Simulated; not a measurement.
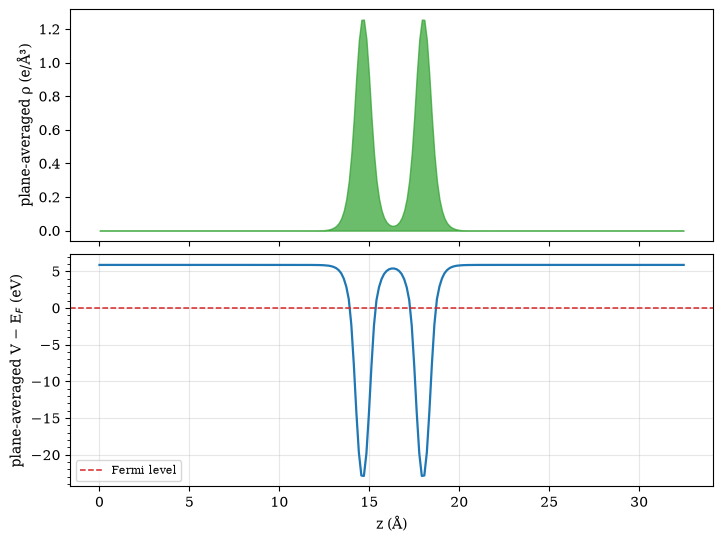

*BN (slab). Plane average of the electrostatic potential (local pseudopotential plus Hartree) felt by an electron and of the valence charge density (pseudo) across the slab.*

Level of theory: DFT PBE+D3(BJ), scalar-relativistic, plane waves, PAW.

Core electrons are frozen (PAW), and the valence fields are smoothed inside the atomic spheres.

```yaml
crystal:
  lattice:
    - [2.50775, 0.00000, 0.00000]
    - [-1.25387, 2.17177, 0.00000]
    - [0.00000, 0.00000, 32.61412]
  atoms:
    - { symbol: B, position: [0.66667, 0.33333, 0.44859] }
    - { symbol: N, position: [0.33333, 0.66667, 0.44854] }
    - { symbol: B, position: [0.33333, 0.66667, 0.55141] }
    - { symbol: N, position: [0.66667, 0.33333, 0.55146] }
```

Question: How far above the Fermi level of the calculation is the vacuum level?

Answer: 5.9 eV. The slab has a gap, so where the Fermi level lies in it, or at its edge, is a convention, and this isn't a work function in the metallic sense.

Question: How thick is the slab, and how wide the vacuum?

Answer: The outermost nuclei are 3.4 Å apart, in 2 atomic planes; the rest of the cell's height, 29.3 Å, is vacuum.

Run time: the PBE+D3(BJ) cell relaxation behind this (4 atoms in its input) took 38 s on one thread of AMD EPYC (Zen 3), with a peak memory of 0.42 GiB. Command: `dft run input.yaml --threads 1 --pin off --max-ram 2560MiB --backend cpu --events-out ev --progress --plain --runs-dir out`. The host was shared, so the time is rough. The program was a development build.
